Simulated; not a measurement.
# MgO: 9 runs along one coordinate

System: MgO (P6₃/mmc, 4 atoms in the cell).
Method: DFT PBEsol, scalar-relativistic, plane waves, PAW, no spin polarisation.

The 9 runs differ only in the geometry, by a strain of the cell at fixed fractional positions. Against run 5, the strain is εzz = η. The structure derives from a Materials Project entry.

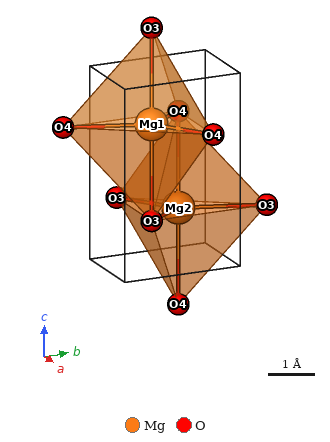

Figure 1. The structure of run 5 (polyhedral view of the cell of the calculation, seen slightly off an axis; polyhedra are completed across the faces of the cell; atoms are numbered from 1 in the order of the input).

**Input of run 5**
```yaml
crystal:
  lattice:
    - [3.4863778627, 0.0, 0.0]
    - [-1.7431889314, 3.0192917963, 0.0]
    - [0.0, 0.0, 4.3347177658]
  atoms:
    - { symbol: Mg, position: [0.6666666667, 0.3333333333, 0.75] }
    - { symbol: Mg, position: [0.3333333333, 0.6666666667, 0.25] }
    - { symbol: O, position: [0.6666666667, 0.3333333333, 0.25] }
    - { symbol: O, position: [0.3333333333, 0.6666666667, 0.75] }
basis:
  ecutwfc: 420
kpoints:
  mp_grid: { grid: [9, 9, 6] }
hamiltonian:
  xc: pbesol
scf:
  occupations: { method: gaussian, width: 0.05 }
output:
  forces: true
  stress: true
  eigenvalues: true
```

Lattice vectors (Å) and fractional positions of run 5:
```
   3.486378    0.000000    0.000000
  -1.743189    3.019292    0.000000
   0.000000    0.000000    4.334718
Mg  0.666667  0.333333  0.750000
Mg  0.333333  0.666667  0.250000
O   0.666667  0.333333  0.250000
O   0.333333  0.666667  0.750000
```

Run 4 differs from it as follows:
```diff
-    - [0.0, 0.0, 4.3347177658]
+    - [0.0, 0.0, 4.0213646742]
```

**Results, with one run withheld**

```csv
run,strain parameter η (%),"free energy per atom, from the lowest run given (meV)",pressure (GPa),gap on the mesh (eV)
1,−18.0723,409.80,46.63,3.98
2,−14.4578,193.74,28.95,3.90
3,−10.8434,71.07,16.39,3.75
4,−7.2289,?,?,?
5,0.0000,0.00,−3.40,3.09
6,3.6145,24.40,−6.58,2.86
7,7.2289,58.49,−8.81,2.66
8,9.0313,77.61,−9.65,2.56
9,10.8434,97.69,−10.36,2.47
```

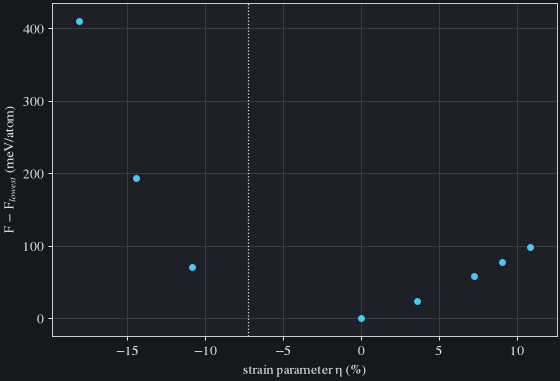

Figure 2. Free energy per atom of the runs given; the dotted line marks run 4.

What should run 4 give?

A cubic polynomial in the coordinate, fitted to the 8 runs given, misses them by at most 6.33 meV per atom. With x = η + 1.5819, it reads F = −15.263 + 4.2224 x + 0.98156 x² − 0.050066 x³ (meV per atom). At run 4 it gives 1.21 meV per atom, and the run itself gives 10.97. The fit has its minimum at η = −3.4622 %. The gap on the mesh goes, without turning, from 3.98 eV in run 1 to 2.47 eV in run 9; run 4 has 3.54 eV. These are gaps of this functional on this mesh, which can miss the band edges; they aren't the measured gap.

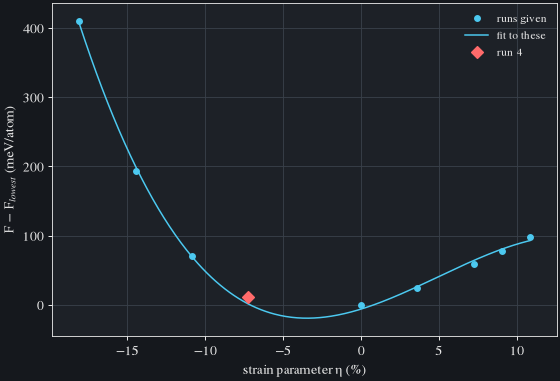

Figure 3. The fit and the withheld run.

**Output, shortened to warnings, some set-up lines, iterations and results (run 4)**
```
Basis set: ecut = 420 eV, 811 PW (Γ), exchange–correlation on 48×48×54 points (8 copies of the dense FFT grid, shifted against one another)
Symmetry: 24 space group operations
k-points: 48 of 486
Initial density: superposition of atomic densities (neutral atoms: chi_scale 0, normalization atom), corrected by the library's trained network
[...]
SCF iter   1: F=—  HF=-4951.426330 eV  |F-HF|=—  |Δ(HF+E_count)|=         —  Δρ=1.43e-2  dr2=7.01e-2  ethr=1.77e-3  ⟨swp⟩=5.6  Hψ=4471  notcnv=0
SCF iter   2: F=—  HF=-4951.405878 eV  |F-HF|=—  |Δ(HF+E_count)|=   2.05e-2  Δρ=2.34e-3  dr2=7.39e-4  ethr=2.19e-4  ⟨swp⟩=2.0  Hψ=1777  notcnv=0
SCF iter   3: F=—  HF=-4951.405734 eV  |F-HF|=—  |Δ(HF+E_count)|=   1.44e-4  Δρ=9.65e-4  dr2=2.18e-4  ethr=2.31e-6  ⟨swp⟩=2.9  Hψ=1706  notcnv=0
SCF iter   4: F=—  HF=-4951.405765 eV  |F-HF|=—  |Δ(HF+E_count)|=   3.13e-5  Δρ=2.94e-4  dr2=2.46e-5  ethr=6.82e-7  ⟨swp⟩=1.5  Hψ=1171  notcnv=0
SCF iter   5: F=—  HF=-4951.405904 eV  |F-HF|=—  |Δ(HF+E_count)|=   1.39e-4  Δρ=3.74e-5  dr2=6.43e-7  ethr=7.69e-8  ⟨swp⟩=2.5  Hψ=1741  notcnv=0
SCF iter   6: F=-4951.405905 eV  HF=-4951.405905 eV  |F-HF|=8.64e-9  |Δ(HF+E_count)|=   4.89e-7  Δρ=4.63e-6  dr2=1.41e-8  ethr=3.13e-10  ⟨swp⟩=5.2  Hψ=3877  notcnv=0
SCF 1 converged in 6 iterations: F = -4951.405905 eV  dr2 = 1.41e-8
SCF converged after 6 iterations
Free energy (F): -4951.405905 eV
Harris-Foulkes:  -4951.405905 eV  (|F-HF|=8.64e-9)
Internal energy: -4951.405905 eV  (E = F + TS)
E sigma→0 (E₀):  -4951.405905 eV
Fermi energy:    8.209286 eV
--- Per-component energies (eV) ---
  E_band       = -630.921661
  E_kinetic    = 511.311517
  E_local      = -3617.360078  (includes V_loc(G=0)·N_el)
  E_nonlocal   = 287.970947
  E_hartree    = 1288.168978
  E_xc         = -207.843355
  E_vxc        = -267.785761  (∫ρ·V_xc dr)
  E_paw        = -865.810412  (= ΣΔE_a)
  E_vpaw       = -121.405578  (= ΣTr[D̂ρ^β])
  E_aug_tail   = 0.005000  (compensation charges beyond the density's cutoff)
  E_ewald      = -2348.036800
  E_core_change = 0.188300  (= ΣΔE_core)
  E_smearing   = -0.000000  (= −TS)
  E_closure    = -0.000000  (closes the sum)
  Σ components = -4951.405905   (vs F -4951.405905, Δ=0.00e0)
--- Forces (eV/Å), atoms counted from 1 ---
  atom   1  Mg    -0.00000000     0.00000000     0.00000000
  atom   2  Mg     0.00000000    -0.00000000     0.00000000
  atom   3  O     -0.00000000     0.00000000     0.00000000
  atom   4  O      0.00000000    -0.00000000     0.00000000
  max |Σ_I F_I| component: 3.70e-17 eV/Å
--- Stress (GPa, compression-positive) ---
        4.077009      -0.000000       0.000000
        0.000000       4.077009       0.000000
        0.000000       0.000000      14.189220
  P = ⅓ Tr σ = 7.4477 GPa (74.477 kbar)
```

Time and hardware: 9 timed runs behind this (PBEsol single point; inputs of 4 atoms) took 1.8 to 2.1 s of wall time each (median 1.9 s), on one thread (processor not recorded). The program was a development build.
